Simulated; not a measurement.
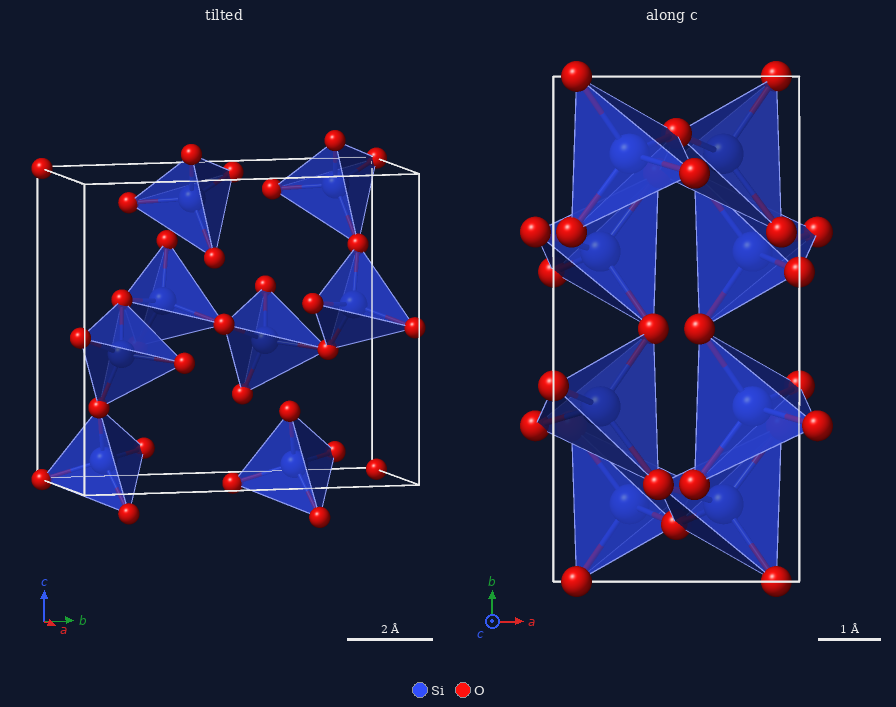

This polyhedral model is shown slightly off an axis and along the c axis. The conventional unit cell is drawn as a box. A few atoms beyond the faces are included.

SiO2, space group C222_1 (No. 20), a = 4.01 Å, b = 8.24 Å, c = 7.40 Å, α = 90.00°, β = 90.00°, γ = 90.00°.

Electronic-structure method: DFT PBE, scalar-relativistic, plane waves, PAW. Parameters: plane-wave cutoff 420 eV, k-points about 0.29 Å⁻¹ apart, Gaussian smearing of 0.02 eV, no spin polarisation.

What is the electronic character?

Answer. An insulator at this level, with a gap of 5.99 eV.

What pressure does the calculation give for this cell?

Answer. The computed pressure is 25.0 GPa (compressed: it would expand).

The starting point was a structure listed in the Materials Project. Earlier steps of the study, as a rule a relaxation of our own, may have changed the cell and positions, so they can lie some per cent off the listed ones. An electronic-structure calculation with the program was run on it.

At this level of theory the run's own cell isn't at rest (compressed, at 25 GPa), so its distances can differ from those at equilibrium, the more so the softer the solid.

Time and hardware: the run behind this (12 atoms in its input, 3 SCF iterations) took 60 s on 2 threads of Arm Neoverse V1, with a peak memory of 0.43 GiB. The command was `dft run input.yaml --threads 2 --pin off --max-ram 5120MiB --backend cpu --events-out ev --progress --plain --runs-dir out`. The host was shared, and the program was a development build.
